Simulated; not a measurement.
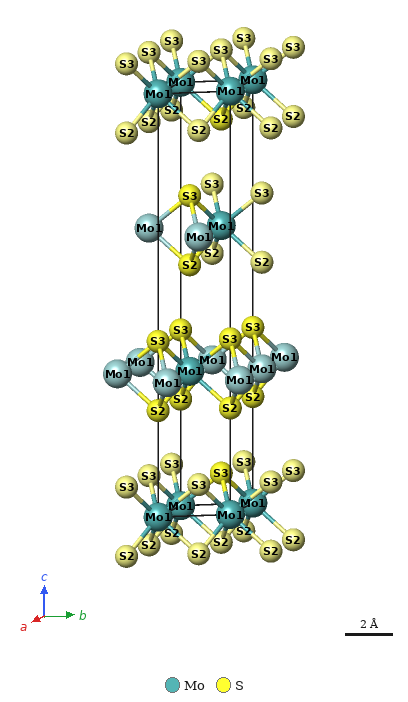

The structure as given in the input (ball-and-stick view of the cell 3 times as large as that of the calculation, set on its symmetry axes, seen slightly off an axis; neighbours outside the cell are drawn fainter; atoms are numbered from 1 in the order of the input).

**What a change does: single-point calculation on MoS₂**

System: MoS₂ (3 atoms in the cell).
Method of the first run: DFT LDA+U+J, scalar-relativistic, plane waves, PAW, U = 4 eV, J = 0.5 eV on Mo atom 1 d, spin-polarised.

The structure derives from an entry of the Crystallography Open Database. Text and figures count atoms from 1; the logs count them from 0 in places.

**The input, the first run**
```yaml
crystal:
  lattice:
    - [1.58149989, 0.91307939, 6.12332821]
    - [-1.58149989, 0.91307939, 6.12332821]
    - [0.0, -1.82615878, 6.12332821]
  atoms:
    - { symbol: Mo, position: [0.0, 0.0, 0.0], spin: 2.0 }
    - { symbol: S, position: [0.7484, 0.7484, 0.7484] }
    - { symbol: S, position: [0.5849, 0.5849, 0.5849] }
basis:
  ecutwfc: 420
  ecutrho_ratio: 4
kpoints:
  mp_grid: { grid: [7, 7, 7] }
hamiltonian:
  xc: lda
  hubbard:
    sites:
      - { site: 0, l: d, u: 4.0, j: 0.5, starting_ns: [{ spin: up, occupation_matrix: s0up }, { spin: down, occupation_matrix: s0down }] }
    occupation_matrices:
      s0up:
        matrix:
          - [0.97, 0.0, 0.0, 0.0, 0.0]
          - [0.0, 0.97, 0.0, 0.0, 0.0]
          - [0.0, 0.0, 0.02, 0.0, 0.0]
          - [0.0, 0.0, 0.0, 0.02, 0.0]
          - [0.0, 0.0, 0.0, 0.0, 0.02]
      s0down:
        matrix:
          - [0.02, 0.0, 0.0, 0.0, 0.0]
          - [0.0, 0.02, 0.0, 0.0, 0.0]
          - [0.0, 0.0, 0.02, 0.0, 0.0]
          - [0.0, 0.0, 0.0, 0.02, 0.0]
          - [0.0, 0.0, 0.0, 0.0, 0.02]
    ns_hold: { iters: 12 }
scf:
  occupations: { method: gaussian, width: 0.05 }
  lower_state_search: "off"
  max_iter: 150
output:
  forces: true
  stress: true
  eigenvalues: true
  populations: true
  hubbard: { sites: [{ site: 0, l: d }] }
magnetization:
  spin_polarized: true
```

Command:
```bash
dft run input.yaml --threads 2 --pin off --max-ram 3072MiB --backend cpu --events-out ev --progress --plain --runs-dir out
```

Hardware: 2 threads of Intel Xeon (Granite Rapids), 128 GiB of memory available, shared host.

**Output, shortened to warnings, some set-up lines, iterations and results (the first run)**
```
Warning: crystal.symmetry: narrowed to the stabiliser of the occupation matrices — unitary ops 6 → 2; lowered by the specified shell (site 0, l: d); largest admitted image defect 4.4e-16, smallest excluded 7.1e-1 — at a splitting's scale: the group the occupation matrices' own texture admits
WARN: the starting moments were not kept: the SCF closed with an absolute magnetisation of 3.8e-6 μB, where they sum to 2 μB in size (1 site). That is at most 0.1 of that sum. Measured as dr2_m measures the in/out step, that magnetisation stands 5.1e-12 eV from none, at or under the dr2_threshold of 1.0e-7 eV: it is no larger than a step whose dr2_m would equal this threshold. The system may hold …
WARN: hamiltonian.hubbard: on 2 of 2 specified blocks the occupation matrix of this SCF's result fails the test of the specified filling. At site 0 ↑ (sites count from 0 in the list of atoms of the cell that this SCF solves) the least filled combination of the orbitals specified full has occupation 0.474, and the fullest combination of the orbitals specified empty has occupation 0.534; the …
Basis set: ecut = 420 eV, 1011 PW (Γ), FFT grids on a1−a3, a2−a3, a3
Symmetry: 2 space group operations
k-points: 100 of 343 (time reversal used)
Initial density: superposition of atomic densities (chi_scale 0.1, normalization cell)
[...]
SCF iter   1: F=—  HF=-6579.219181 eV  |F-HF|=—  |Δ(HF+E_count)|=         —  Δρ=9.09e-2 (↑9.09e-2 ↓4.29e-2)  dr2=8.91e0  dr2_m=1.18e0  M=0.247 μB ∫|m|=0.906 μB  β_m=0.30  …
SCF iter   2: F=—  HF=-6577.819142 eV  |F-HF|=—  |Δ(HF+E_count)|=    1.40e0  Δρ=5.51e-2 (↑5.51e-2 ↓3.05e-2)  dr2=2.35e0  dr2_m=5.62e-1  M=0.243 μB ∫|m|=0.953 μB  β_m=0.30  …
SCF iter   3: F=—  HF=-6577.365461 eV  |F-HF|=—  |Δ(HF+E_count)|=   4.54e-1  Δρ=2.77e-2 (↑2.21e-2 ↓2.77e-2)  dr2=2.57e-1  dr2_m=2.59e-1  M=0.253 μB ∫|m|=0.989 μB  β_m=0.30  …
SCF iter   4: F=—  HF=-6577.425228 eV  |F-HF|=—  |Δ(HF+E_count)|=   5.98e-2  Δρ=2.43e-2 (↑2.43e-2 ↓1.34e-2)  dr2=2.82e-1  dr2_m=1.47e-1  M=0.233 μB ∫|m|=0.939 μB  β_m=0.30  …
SCF iter   5: F=—  HF=-6577.389190 eV  |F-HF|=—  |Δ(HF+E_count)|=   3.60e-2  Δρ=1.30e-2 (↑1.15e-2 ↓1.30e-2)  dr2=1.67e-2  dr2_m=7.15e-2  M=0.237 μB ∫|m|=0.941 μB  β_m=0.30  …
[... 20 lines ...]
SCF iter  26: F=-6580.506390 eV  HF=-6580.506390 eV  |F-HF|=6.86e-8  |Δ(HF+E_count)|=   2.76e-7  Δρ=5.12e-6 (↑2.83e-6 ↓5.12e-6)  dr2=9.02e-8  dr2_m=2.25e-9  M=0.000 μB …
SCF iter  27: F=-6580.506390 eV  HF=-6580.506390 eV  |F-HF|=3.70e-9  |Δ(HF+E_count)|=   1.81e-9  Δρ=1.73e-6 (↑1.73e-6 ↓1.55e-6)  dr2=7.98e-9  dr2_m=2.74e-10  M=0.000 μB …
SCF iter  28: F=-6580.506390 eV  HF=-6580.506390 eV  |F-HF|=9.33e-10  |Δ(HF+E_count)|=  2.53e-10  Δρ=4.87e-7 (↑4.87e-7 ↓4.53e-7)  dr2=1.55e-9  dr2_m=3.26e-11  M=0.000 μB …
SCF iter  29: F=-6580.506390 eV  HF=-6580.506390 eV  |F-HF|=5.55e-11  |Δ(HF+E_count)|=  1.55e-11  Δρ=1.56e-7 (↑1.56e-7 ↓1.23e-7)  dr2=8.97e-11  dr2_m=3.49e-12  M=0.000 μB …
SCF 1 converged in 29 iterations: F = -6580.506390 eV  dr2 = 8.97e-11
SCF converged after 29 iterations
Magnetization: 0.0000 μB (13.0000 up, 13.0000 down)
Absolute magnetization: 0.0000 μB (∫|ρ↑−ρ↓|, with the PAW one-centre terms)
Spin contamination: 0.0000 ħ² per cell (⟨S²⟩ above its minimum at these occupations)
Per-site moments (μB) at R_I (Å): [(5.310461571362195e-7, 0.9752095162014335), (-2.137679901065245e-7, 0.9752095162014335), (-1.6324707074348698e-7, 0.9753699509158852)]
Free energy (F): -6580.506390 eV
Harris-Foulkes:  -6580.506390 eV  (|F-HF|=5.55e-11)
Internal energy: -6580.506390 eV  (E = F + TS)
E sigma→0 (E₀):  -6580.506390 eV
Fermi energy:    11.264324 eV
--- Per-component energies (eV) ---
  E_band       = -160.194956
  E_kinetic    = 660.564366
  E_local      = -2037.690328  (includes V_loc(G=0)·N_el)
  E_nonlocal   = 206.606977
  E_hartree    = 788.055405
  E_xc         = -377.058834
  E_vxc        = -406.884335  (∫ρ·V_xc dr)
  E_hubbard    = 4.321946  (on-site DFT+U / exact-exchange correction)
  E_vhub       = -0.536091  (the Hubbard potential's part of the band-sum identity)
  E_paw        = -4227.027658  (= ΣΔE_a)
  E_vpaw       = -158.366816  (= ΣTr[D̂ρ^β])
  E_aug_tail   = 0.000020  (compensation charges beyond the density's cutoff)
  E_ewald      = -1599.057495
  E_core_change = 0.779211  (= ΣΔE_core)
  E_smearing   = -0.000000  (= −TS)
  E_closure    = -0.000000  (closes the sum)
  Σ components = -6580.506390   (vs F -6580.506390, Δ=0.00e0)
--- DFT+U+J on-site energies (Liechtenstein; fll double counting; per corrected site; eV) ---
  site 0 (l=d): U=4.0000  J=0.5000  Tr N=5.2457  E_int=46.737088  E_dc=42.415142  E_U=4.321946
--- Specified on-site occupations, and those of the state reported ---
  electrons in the specified blocks: 2.1000 specified, 5.2457 found
  site 0 (l=d) ↓: largest change of an orbital's occupation 0.5869; electrons 0.1000 specified, 2.6229 found; spectral distance 1.1336
  site 0 (l=d) ↑: largest change of an orbital's occupation 0.5143; electrons 2.0000 specified, 2.6229 found; spectral distance 0.9989
--- Forces (eV/Å), atoms counted from 1 ---
  atom   1  Mo     0.00000000    -0.00000070    -0.00125192
  atom   2  S      0.00000000    -0.00000019     0.81043435
  atom   3  S      0.00000000    -0.00000061    -0.80918285
  max |Σ_I F_I| component: 1.50e-6 eV/Å
--- Stress (GPa, compression-positive) ---
       -1.082169       0.000000       0.000000
        0.000000      -1.082187       0.000005
        0.000000       0.000005       6.083970
  P = ⅓ Tr σ = 1.3065 GPa (13.065 kbar)
Occupation matrices written to [file]
--- Löwdin populations: 3 sites ---
  site symbol       q [e]    m [muB]
     0     Mo     13.7439     0.0000
     1      S      6.0229    -0.0000
     2      S      6.0263    -0.0000
[...]
```

For the second run the input was changed thus:
```diff
-    - { symbol: Mo, position: [0.0, 0.0, 0.0], spin: 2.0 }
+    - { symbol: Mo, position: [0.0, 0.0, 0.0], spin: 0.3 }
-          - [0.97, 0.0, 0.0, 0.0, 0.0]
+          - [0.02, 0.0, 0.0, 0.0, 0.0]
-          - [0.0, 0.0, 0.0, 0.02, 0.0]
+          - [0.0, 0.0, 0.0, 0.97, 0.0]
```

Predict how the results change.

The energy is the same within 0.01 meV per atom.

**Output, shortened to warnings, some set-up lines, iterations and results (the second run)**
```
Warning: crystal.symmetry: narrowed to the stabiliser of the occupation matrices — unitary ops 6 → 2; lowered by the specified shell (site 0, l: d); largest admitted image defect 4.4e-16, smallest excluded 7.1e-1 — at a splitting's scale: the group the occupation matrices' own texture admits
WARN: the starting moments were not kept: the SCF closed with an absolute magnetisation of 6.9e-6 μB, where they sum to 0.3 μB in size (1 site). That is at most 0.1 of that sum. Measured as dr2_m measures the in/out step, that magnetisation stands 1.3e-11 eV from none, at or under the dr2_threshold of 1.0e-7 eV: it is no larger than a step whose dr2_m would equal this threshold. The system may …
WARN: hamiltonian.hubbard: on 2 of 2 specified blocks the occupation matrix of this SCF's result fails the test of the specified filling. At site 0 ↑ (sites count from 0 in the list of atoms of the cell that this SCF solves) the least filled combination of the orbitals specified full has occupation 0.474, and the fullest combination of the orbitals specified empty has occupation 0.607; the …
Basis set: ecut = 420 eV, 1011 PW (Γ), FFT grids on a1−a3, a2−a3, a3
Symmetry: 2 space group operations
k-points: 100 of 343 (time reversal used)
Initial density: superposition of atomic densities (chi_scale 0.1, normalization cell)
[...]
SCF iter   1: F=—  HF=-6579.068330 eV  |F-HF|=—  |Δ(HF+E_count)|=         —  Δρ=5.60e-2 (↑5.60e-2 ↓5.04e-2)  dr2=8.99e0  dr2_m=8.44e-2  M=0.014 μB ∫|m|=0.542 μB  β_m=0.30  …
SCF iter   2: F=—  HF=-6577.500841 eV  |F-HF|=—  |Δ(HF+E_count)|=    1.57e0  Δρ=3.15e-2 (↑3.15e-2 ↓2.95e-2)  dr2=2.32e0  dr2_m=4.91e-2  M=0.000 μB ∫|m|=0.589 μB  β_m=0.30  …
SCF iter   3: F=—  HF=-6576.954012 eV  |F-HF|=—  |Δ(HF+E_count)|=   5.47e-1  Δρ=1.20e-2 (↑1.08e-2 ↓1.20e-2)  dr2=5.87e-2  dr2_m=3.04e-2  M=-0.012 μB ∫|m|=0.621 μB  β_m=0.30  …
SCF iter   4: F=—  HF=-6576.954625 eV  |F-HF|=—  |Δ(HF+E_count)|=   6.13e-4  Δρ=7.74e-3 (↑6.83e-3 ↓7.74e-3)  dr2=1.57e-2  dr2_m=1.65e-2  M=-0.012 μB ∫|m|=0.634 μB  β_m=0.30  …
SCF iter   5: F=—  HF=-6576.958073 eV  |F-HF|=—  |Δ(HF+E_count)|=   3.45e-3  Δρ=4.40e-3 (↑4.29e-3 ↓4.40e-3)  dr2=2.83e-4  dr2_m=9.08e-3  M=-0.012 μB ∫|m|=0.644 μB  β_m=0.30  …
[... 26 lines ...]
SCF iter  32: F=-6580.506390 eV  HF=-6580.506390 eV  |F-HF|=1.69e-9  |Δ(HF+E_count)|=   3.11e-8  Δρ=1.85e-6 (↑1.85e-6 ↓1.80e-6)  dr2=4.48e-9  dr2_m=5.87e-10  M=0.000 μB …
SCF iter  33: F=-6580.506390 eV  HF=-6580.506390 eV  |F-HF|=1.48e-9  |Δ(HF+E_count)|=   1.65e-9  Δρ=1.16e-6 (↑1.16e-6 ↓7.38e-7)  dr2=2.04e-9  dr2_m=1.26e-10  M=0.000 μB …
SCF iter  34: F=-6580.506390 eV  HF=-6580.506390 eV  |F-HF|=1.85e-9  |Δ(HF+E_count)|=  2.06e-10  Δρ=6.09e-7 (↑5.27e-7 ↓6.09e-7)  dr2=2.06e-9  dr2_m=3.41e-11  M=0.000 μB …
SCF iter  35: F=-6580.506390 eV  HF=-6580.506390 eV  |F-HF|=2.09e-11  |Δ(HF+E_count)|=  3.79e-10  Δρ=1.63e-7 (↑1.38e-7 ↓1.63e-7)  dr2=5.02e-12  dr2_m=1.06e-11  M=0.000 μB …
SCF 1 converged in 35 iterations: F = -6580.506390 eV  dr2 = 5.02e-12
SCF converged after 35 iterations
Magnetization: 0.0000 μB (13.0000 up, 13.0000 down)
Absolute magnetization: 0.0000 μB (∫|ρ↑−ρ↓|, with the PAW one-centre terms)
Spin contamination: 0.0000 ħ² per cell (⟨S²⟩ above its minimum at these occupations)
Per-site moments (μB) at R_I (Å): [(1.6788479272715067e-6, 0.9752095162014335), (-6.630061166151509e-7, 0.9752095162014335), (-6.657345033265325e-7, 0.9753699509158852)]
Free energy (F): -6580.506390 eV
Harris-Foulkes:  -6580.506390 eV  (|F-HF|=2.09e-11)
Internal energy: -6580.506390 eV  (E = F + TS)
E sigma→0 (E₀):  -6580.506390 eV
Fermi energy:    11.264319 eV
--- Per-component energies (eV) ---
  E_band       = -160.195078
  E_kinetic    = 660.564421
  E_local      = -2037.690800  (includes V_loc(G=0)·N_el)
  E_nonlocal   = 206.607023
  E_hartree    = 788.055804
  E_xc         = -377.058837
  E_vxc        = -406.884340  (∫ρ·V_xc dr)
  E_hubbard    = 4.321946  (on-site DFT+U / exact-exchange correction)
  E_vhub       = -0.536092  (the Hubbard potential's part of the band-sum identity)
  E_paw        = -4227.027684  (= ΣΔE_a)
  E_vpaw       = -158.366838  (= ΣTr[D̂ρ^β])
  E_aug_tail   = 0.000020  (compensation charges beyond the density's cutoff)
  E_ewald      = -1599.057495
  E_core_change = 0.779211  (= ΣΔE_core)
  E_smearing   = -0.000000  (= −TS)
  E_closure    = 0.000000  (closes the sum)
  Σ components = -6580.506390   (vs F -6580.506390, Δ=0.00e0)
--- DFT+U+J on-site energies (Liechtenstein; fll double counting; per corrected site; eV) ---
  site 0 (l=d): U=4.0000  J=0.5000  Tr N=5.2457  E_int=46.737134  E_dc=42.415188  E_U=4.321946
--- Specified on-site occupations, and those of the state reported ---
  electrons in the specified blocks: 2.1000 specified, 5.2457 found
  site 0 (l=d) ↑: largest change of an orbital's occupation 0.5869; electrons 1.0500 specified, 2.6229 found; spectral distance 1.0356
  site 0 (l=d) ↓: largest change of an orbital's occupation 0.5869; electrons 1.0500 specified, 2.6229 found; spectral distance 1.0356
--- Forces (eV/Å), atoms counted from 1 ---
  atom   1  Mo     0.00000000    -0.00000164    -0.00124614
  atom   2  S      0.00000000    -0.00000034     0.81043256
  atom   3  S      0.00000000    -0.00000080    -0.80918130
  max |Σ_I F_I| component: 5.12e-6 eV/Å
--- Stress (GPa, compression-positive) ---
       -1.082221       0.000000       0.000000
        0.000000      -1.082230       0.000005
        0.000000       0.000005       6.083951
  P = ⅓ Tr σ = 1.3065 GPa (13.065 kbar)
Occupation matrices written to [file]
--- Löwdin populations: 3 sites ---
  site symbol       q [e]    m [muB]
     0     Mo     13.7439     0.0000
     1      S      6.0229    -0.0000
     2      S      6.0263    -0.0000
[...]
```

**The two runs side by side**

```csv
quantity,the first run,the second run
outcome,converged,converged
free energy per atom (eV),−2193.5021,−2193.5021
gap on the mesh (eV),0.86,0.86
net moment of the cell (μB),0.00,0.00
absolute moment of the cell (μB),0.00,0.00
pressure (GPa),1.31,1.31
largest force (eV/Å),0.810,0.810
irreducible k-points,100,100
plane waves at Γ,1011,1011
wall time (shared host),19 s,24 s
```

For both runs: Warnings: starting moments were lost or changed; the typed occupations were not kept; the occupation matrices lower the symmetry.
